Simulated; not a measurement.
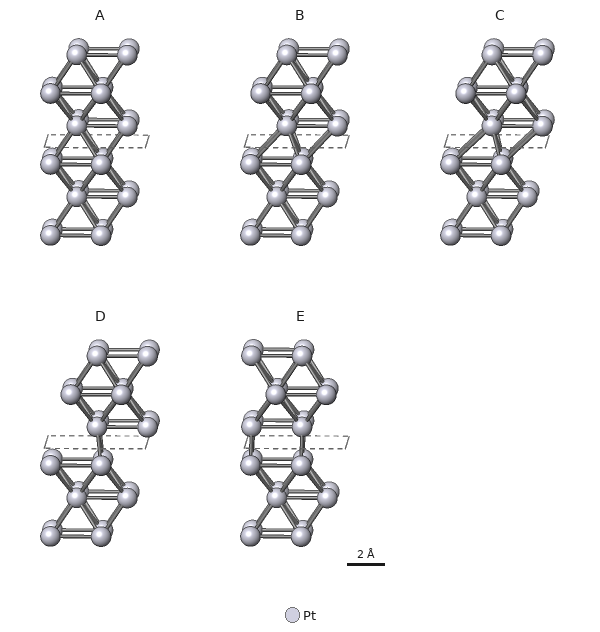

Frames of a one-coordinate scan of a crystal of Pt (Fm-3m). The picture is a ball-and-stick view of the layers on both sides of the dashed plane, seen from the side, nearly along that plane.

Method: DFT PBE, scalar-relativistic, plane waves, PAW. Set-up: plane-wave cutoff 420 eV; k-point mesh 21 × 21 × 5; occupations gaussian; smearing width 0.15 eV; no spin polarisation. Energies (free energies at the smearing named) are counted from the relaxed crystal.

**What is being scanned?**

The crystal above a cut along the (0 0 1) plane of the conventional cell (between a plane of Pt below and one of Pt above, 1.99 Å apart) is slid rigidly by fractions of an in-plane lattice vector 2.81 Å long (a generalised stacking fault). In the frames the slip is 0.00 (A), 0.20 (B), 0.30 (C), 0.40 (D), 0.50 (E). One cut stands in each cell, which starts 11.9 Å high; nothing is relaxed, and the dashed outline marks the cut. Their energies are 0 mJ/m², 538 mJ/m², 1002 mJ/m², 1367 mJ/m², 1501 mJ/m².

Timing: 6 of the runs behind this (PBE single point; inputs of 6 atoms) needed 32 to 70 s of wall time each (median 68 s), on 2 threads of Arm Neoverse V2. The hosts were shared, so the times are rough. The program was a development build.
